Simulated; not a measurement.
**PbO: 6 runs along one coordinate**

System: PbO (P4mm, 4 atoms in the cell).
Method: DFT PBE, scalar-relativistic, plane waves, PAW, no spin polarisation.

The 6 runs differ only in the geometry, by a shift of atoms along one path in a fixed cell. The shift s is measured from run 4: O3 moves along the Cartesian direction (0.00, 0.00, 1.00), and O4 with it in fixed proportion. The structure derives from an entry of the Crystallography Open Database.

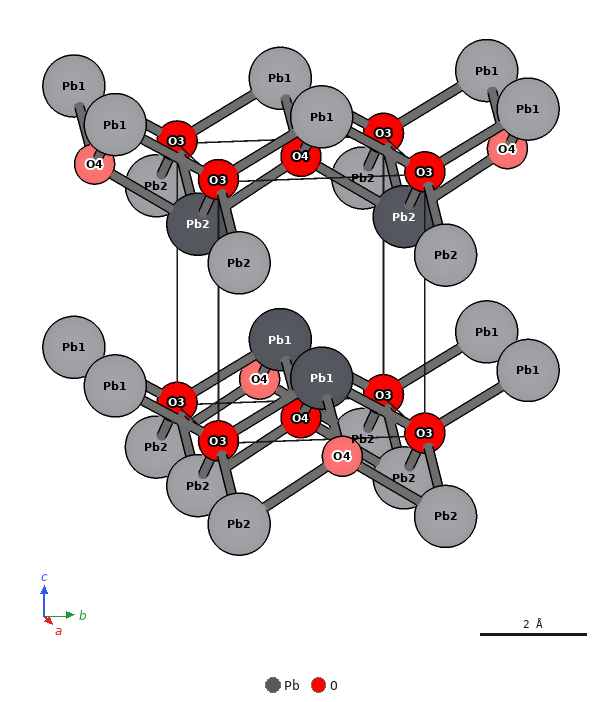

Figure 1. The structure of run 4 (ball-and-stick view of the cell of the calculation, seen slightly off an axis; neighbours outside the cell are drawn fainter; atoms are numbered from 1 in the order of the input). An atom can appear more than once, as a periodic image.

**Input of run 4**
```yaml
crystal:
  lattice:
    - [3.9744, 0.0, 0.0]
    - [0.0, 3.9744, 0.0]
    - [0.0, 0.0, 5.022]
  atoms:
    - { symbol: Pb, position: [0.0, 0.5, 0.2351] }
    - { symbol: Pb, position: [0.5, 0.0, 0.7649] }
    - { symbol: O, position: [0.0, 0.0, 0.0099561928] }
    - { symbol: O, position: [0.5, 0.5, 0.0099561928] }
basis:
  ecutwfc: 420
kpoints:
  mp_grid: { grid: [8, 8, 6] }
hamiltonian:
  xc: pbe
scf:
  occupations: { method: gaussian, width: 0.05 }
output:
  forces: true
  stress: true
  eigenvalues: true
```

Command:
```bash
dft run input.yaml --threads 1 --pin off --max-ram 2560MiB --backend cpu --events-out ev --progress --plain --runs-dir out
```

Run 2 differs from it as follows:
```diff
-    - { symbol: O, position: [0.0, 0.0, 0.0099561928] }
-    - { symbol: O, position: [0.5, 0.5, 0.0099561928] }
+    - { symbol: O, position: [0.0, 0.0, -0.0199123855] }
+    - { symbol: O, position: [0.5, 0.5, -0.0199123855] }
```

**Results, with one run withheld**

```tsv
run	shift s of O3 (Å)	free energy per atom, from the lowest run given (meV)	pressure (GPa)	gap on the mesh (eV)	force along the path (eV/Å)
1	−0.2500	82.82	5.81	1.12	3.287
2	−0.1500	?	?	?	?
3	−0.0250	0.00	4.88	1.24	−0.430
4	0.0000	4.03	4.93	1.23	−0.859
5	0.0250	10.73	5.00	1.22	−1.284
6	0.1250	63.45	5.59	1.15	−2.909
```

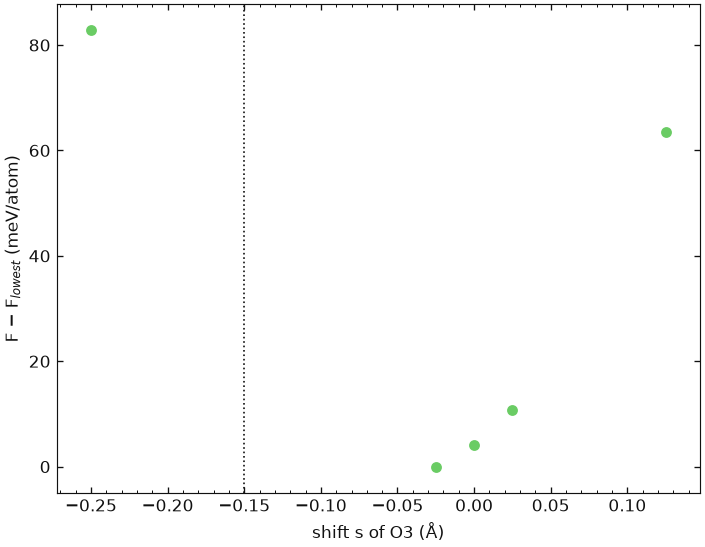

Figure 2. Free energy per atom of the runs given; the dotted line marks run 2.

Estimate the energy of run 2 from the others.

A cubic polynomial in the coordinate, fitted to the 5 runs given, misses them by at most 0.02 meV per atom. With x = s + 0.0250, it reads F = −0.0075966 + 109.64 x + 2103 x² − 90.626 x³ (meV per atom). At run 2 it gives 19.32 meV per atom, and the run itself gives 20.07. The slope of the fit gives a force −dF/ds of 1.681 eV/Å along the path (summed over the atoms that move), and the printed forces give 1.703 eV/Å. The fit has its minimum at s = −0.0510 Å. The fit misses that run by 0.75 meV per atom. The gap on the mesh lies between 1.12 eV (run 1) and 1.24 eV (run 3); run 2 has 1.21 eV. These are gaps of this functional on this mesh, which can miss the band edges; they aren't the measured gap.

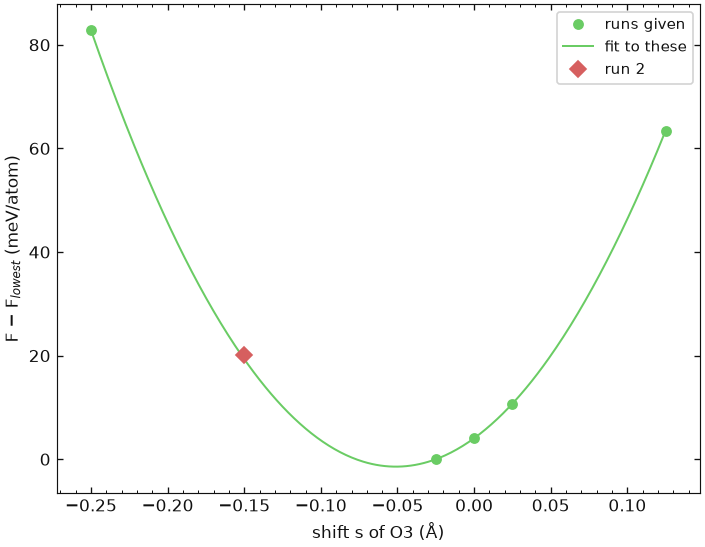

Figure 3. The fit and the withheld run.

**Output, shortened to warnings, some set-up lines, iterations and results (run 2)**
```
Basis set: ecut = 420 eV, 1577 PW (Γ), exchange–correlation on 54×54×72 points (8 copies of the dense FFT grid, shifted against one another)
Symmetry: 8 space group operations
k-points: 60 of 384 (time reversal used)
Initial density: superposition of atomic densities (neutral atoms: chi_scale 0, normalization atom), corrected by the library's trained network
[...]
SCF iter   1: F=—  HF=-24946.960035 eV  |F-HF|=—  |Δ(HF+E_count)|=         —  Δρ=1.83e-3  dr2=2.42e-3  ethr=1.77e-3  ⟨swp⟩=6.1  Hψ=6541  notcnv=0
SCF iter   2: F=—  HF=-24946.961188 eV  |F-HF|=—  |Δ(HF+E_count)|=   1.15e-3  Δρ=8.69e-4  dr2=4.38e-4  ethr=6.05e-6  ⟨swp⟩=2.2  Hψ=3221  notcnv=0
SCF iter   3: F=—  HF=-24946.961339 eV  |F-HF|=—  |Δ(HF+E_count)|=   1.51e-4  Δρ=3.43e-4  dr2=9.70e-5  ethr=1.10e-6  ⟨swp⟩=2.9  Hψ=2621  notcnv=0
SCF iter   4: F=—  HF=-24946.961360 eV  |F-HF|=—  |Δ(HF+E_count)|=   2.07e-5  Δρ=1.34e-4  dr2=1.54e-5  ethr=2.42e-7  ⟨swp⟩=2.0  Hψ=1878  notcnv=0
SCF iter   5: F=—  HF=-24946.961365 eV  |F-HF|=—  |Δ(HF+E_count)|=   5.84e-6  Δρ=3.68e-5  dr2=1.69e-6  ethr=3.85e-8  ⟨swp⟩=2.0  Hψ=1911  notcnv=0
SCF iter   6: F=—  HF=-24946.961367 eV  |F-HF|=—  |Δ(HF+E_count)|=   1.61e-6  Δρ=9.00e-6  dr2=1.08e-7  ethr=4.22e-9  ⟨swp⟩=2.0  Hψ=1903  notcnv=0
SCF iter   7: F=-24946.961367 eV  HF=-24946.961367 eV  |F-HF|=4.13e-9  |Δ(HF+E_count)|=   1.62e-7  Δρ=2.29e-6  dr2=5.72e-9  ethr=2.50e-10  ⟨swp⟩=6.9  Hψ=6870  notcnv=0
SCF 1 converged in 7 iterations: F = -24946.961367 eV  dr2 = 5.72e-9
SCF converged after 7 iterations
Free energy (F): -24946.961367 eV
Harris-Foulkes:  -24946.961367 eV  (|F-HF|=4.13e-9)
Internal energy: -24946.961367 eV  (E = F + TS)
E sigma→0 (E₀):  -24946.961367 eV
Fermi energy:    9.199082 eV
--- Per-component energies (eV) ---
  E_band       = -102.612453
  E_kinetic    = 929.361212
  E_local      = -3128.810865  (includes V_loc(G=0)·N_el)
  E_nonlocal   = 798.576137
  E_hartree    = 1247.634122
  E_xc         = -588.885352
  E_vxc        = -453.020013  (∫ρ·V_xc dr)
  E_paw        = -21129.523336  (= ΣΔE_a)
  E_vpaw       = -743.993889  (= ΣTr[D̂ρ^β])
  E_aug_tail   = 0.004832  (compensation charges beyond the density's cutoff)
  E_ewald      = -3075.318118
  E_smearing   = -0.000000  (= −TS)
  E_closure    = 0.000000  (closes the sum)
  Σ components = -24946.961367   (vs F -24946.961367, Δ=0.00e0)
--- Forces (eV/Å), atoms counted from 1 ---
  atom   1  Pb    -0.00000000     0.00000000    -0.32902663
  atom   2  Pb     0.00000000     0.00000000    -1.37409106
  atom   3  O      0.00000000     0.00000000     0.85154639
  atom   4  O     -0.00000000     0.00000000     0.85154639
  max |Σ_I F_I| component: 2.49e-5 eV/Å
--- Stress (GPa, compression-positive) ---
        5.653576       0.000000       0.000000
        0.000000       5.653576       0.000000
        0.000000       0.000000       4.011639
  P = ⅓ Tr σ = 5.1063 GPa (51.063 kbar)
```

Notes: Spin–orbit coupling is left out, which matters for Pb.

Run times: 6 timed runs behind this (PBE single point; inputs of 4 atoms) took 11 to 12 s of wall time each (median 11 s), on one thread of Arm Neoverse V1. The hosts were shared with other jobs. The program was a development build.
